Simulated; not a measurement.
System: Ti₃Al, space group P6_3/mmc (No. 194).

Structure:
```
CELL_PARAMETERS angstrom
5.68780 0.00000 0.00000
-2.84390 4.92578 0.00000
0.00000 0.00000 4.60772
ATOMIC_POSITIONS crystal
Ti 0.83031 0.16969 0.25000
Ti 0.66062 0.83031 0.75000
Ti 0.83031 0.66062 0.25000
Ti 0.16969 0.83031 0.75000
Ti 0.33938 0.16969 0.25000
Ti 0.16969 0.33938 0.75000
Al 0.33333 0.66667 0.25000
Al 0.66667 0.33333 0.75000
```

Calculation: one atom of a crystal moved along a line, all else fixed, by plane-wave density functional theory with PAW datasets, free energies less that of the undisturbed cell; scalar-relativistic. Level: PBEsol, no spin polarisation.

```tsv
setting	value
wave cutoff	420 eV
k mesh	12×12×10
occupations	Gaussian
smearing width	0.15 eV
k shift	(0, 0, 0) (mesh steps)
start	relaxed
moved atom	1
direction	(-0.7003, -0.4192, -0.5778) (Cartesian unit vector)
```

Predict the energy change against displacement. The displacement takes the values −0.60, −0.45, −0.30, 0.00, 0.15, 0.30, 0.45, 0.60 Å.

The energy rises on both sides of the starting structure, which is therefore the lowest of these points. The energy change is 1.43 eV/cell at displacement −0.60 Å and 1.47 eV/cell at 0.60 Å; the lowest computed point is at displacement 0.00 Å (0.00 eV/cell). The harmonic force constant k (E = k x²/2 near the start) is 7.66 eV/Å².

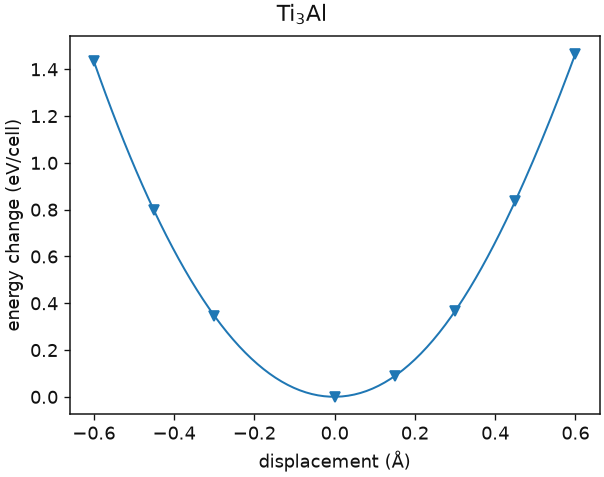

Cost: 8 of the runs behind this (PBEsol single point; inputs of 8 atoms) took 6.1 to 69 s of wall time each (median 56 s), on 2 threads of AMD EPYC 9R45 (Zen 5). Launch command: `dft run input.yaml --threads 2 --pin off --max-ram 5120MiB --backend cpu --events-out ev --progress --plain --runs-dir out`. The hosts were shared, so the times are rough. The program was a development build.
